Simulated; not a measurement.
The cell of SnF4 (I4/mmm). Source of the atomic positions: the end point of a relaxation with the program, DFT, PBE-D3(BJ), plane waves, PAW.

```cif
data_structure
_symmetry_space_group_name_H-M 'P 1'
_symmetry_Int_Tables_number 1
_cell_length_a 4.1388
_cell_length_b 4.1388
_cell_length_c 8.1508
_cell_angle_alpha 90.000
_cell_angle_beta 90.000
_cell_angle_gamma 90.000
_cell_volume 139.62
loop_
_atom_site_label
_atom_site_type_symbol
_atom_site_fract_x
_atom_site_fract_y
_atom_site_fract_z
_atom_site_occupancy
Sn1 Sn 0.00000 0.00000 0.00000 1
F1 F 0.00000 0.00000 0.23332 1
F2 F 0.50000 0.50000 0.26668 1
F3 F 0.00000 0.50000 0.00000 1
F4 F 0.50000 0.00000 0.00000 1
Sn2 Sn 0.50000 0.50000 0.50000 1
F5 F 0.50000 0.50000 0.73332 1
F6 F 0.00000 0.00000 0.76668 1
F7 F 0.50000 0.00000 0.50000 1
F8 F 0.00000 0.50000 0.50000 1
```

Q: Take as void every point where the procrystal density (the sum of the densities of spherically averaged neutral Hartree-Fock atoms) is below 0.005 e/bohr³. From Rb on the atoms have core potentials, so only their outer electrons count. What do the voids look like?

A: The voids take about 7.1 % of the cell (9.9 Å³ of 139.6 Å³) and are bounded by about 46 Å² of surface per cell. They are isolated pockets that do not connect across cells.

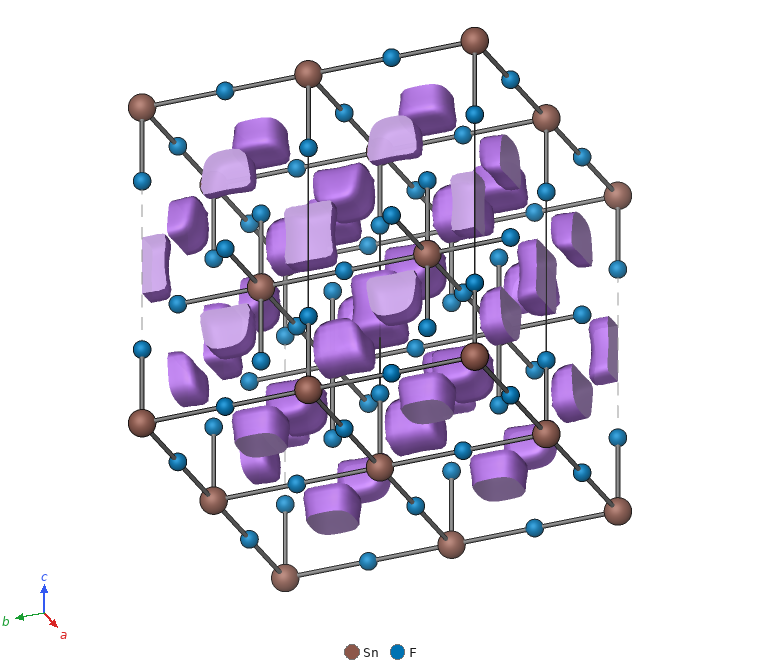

The voids drawn in 2×2×1 cells, view from a free direction. Pale faces close the region where the drawn box cuts it.

The PBE-D3(BJ) relaxation behind this (5 atoms in its input) took 20 s of wall time on 2 threads of AMD EPYC 7R13 (Zen 3), with a peak memory of 0.55 GiB. Command: `dft run input.yaml --threads 2 --pin off --max-ram 29491MiB --backend cpu --events-out ev --progress --plain --runs-dir out`. The host was shared, and the program was a development build.
